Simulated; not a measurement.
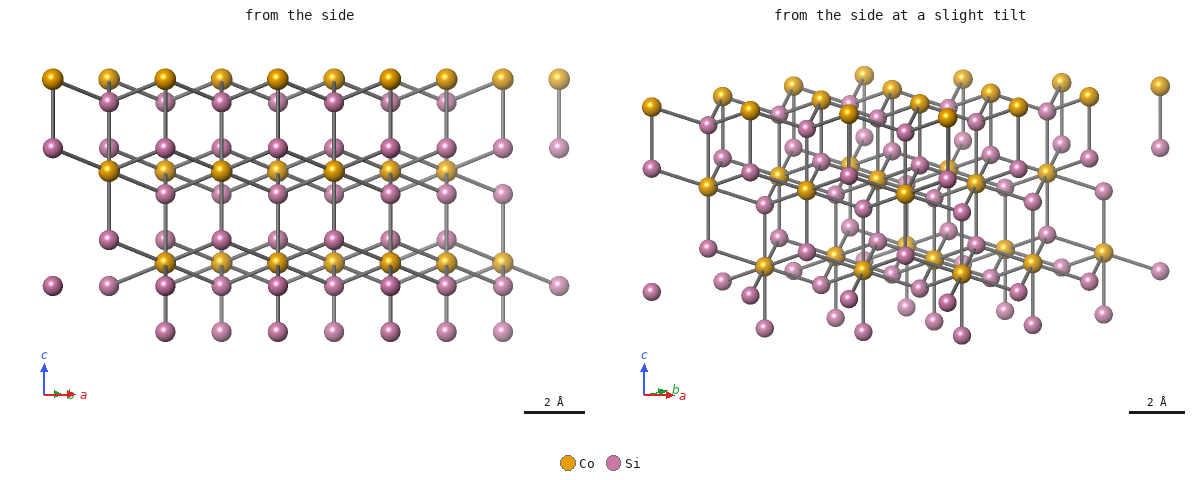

A ball-and-stick picture of a periodic slab, seen from the side and from the side at a slight tilt. The surface normal points up in side views; the vacuum is left out. 3×3 cells are drawn in the plane, with atoms at the edges repeated.

The cell holds 3 Co, 6 Si.

> Which species face the vacuum on either side?

The top face ends in Co, the bottom face in Si. The faces differ, so the slab can carry a dipole.

> Read the thickness off the scale bar.

About 8 Å from the lowest to the highest atom.

> State the number of planes and their content from above.

Nine planes: Co / Si / Si / Co / Si / Si / Co / Si / Si.

The structure comes from a structure as deposited in the Crystallography Open Database. The crystal was then opened or pressed together across a cut. A calculation with the program used it as input.

At this level of theory the run's own cell isn't at rest (forces up to 0.8 eV/Å), so its distances can differ from those at equilibrium, the more so the softer the solid.

Time and hardware: the PBEsol single point behind this (9 atoms in its input) took 53 s of wall time on 2 threads of Arm Neoverse V1, with a peak memory of 0.86 GiB. The host was shared, and the program was a development build.
